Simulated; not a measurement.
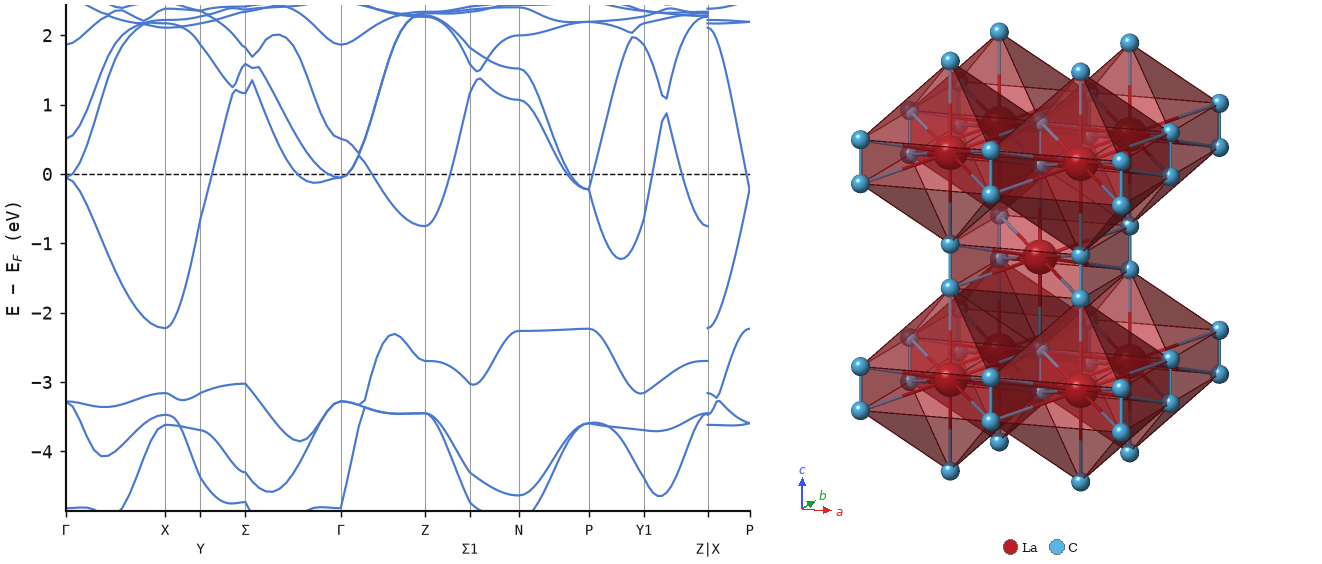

Band structure, beside the structure. Energies are counted from the Fermi level.

The material is LaC2, space group I4/mmm, 3 atoms in the primitive cell; a = 3.934 Å, c = 6.572 Å (tetragonal axes).

PBEsol, built-in PAW, no spin polarisation, no spin-orbit coupling, 10×10×10 k mesh, 420 eV cutoff, Fermi-Dirac smearing of 0.05 eV.

Question: Does this material conduct, going by its bands?

Answer: A metal: 2 bands cross the Fermi level along this path.

Question: Which levels at Y1 lie nearest to the Fermi level?

Answer: At Y1 the nearest levels lie 0.65 eV below and 1.86 eV above the Fermi level.

Spin-orbit coupling is left out, which matters for La. The PAW data sets were made with another functional. In reduced coordinates of the cell that was run, X is (0.5, −0.5, 0), Y is (0.5, −0.5, 0.179), Σ is (0.34, −0.34, 0.34), Z is (0.5, 0.5, −0.5), Σ1 is (0.66, 0.34, −0.34), N is (0.5, 0, 0), P is (0.75, −0.25, −0.25) and Y1 is (0.821, 0.179, −0.5).

The PBEsol band structure behind this (3 atoms in its input) took 4.5 s (wall time) on 2 threads of Arm Neoverse V2, with a peak memory of 0.38 GiB. The host was shared with other jobs. The program was a development build.
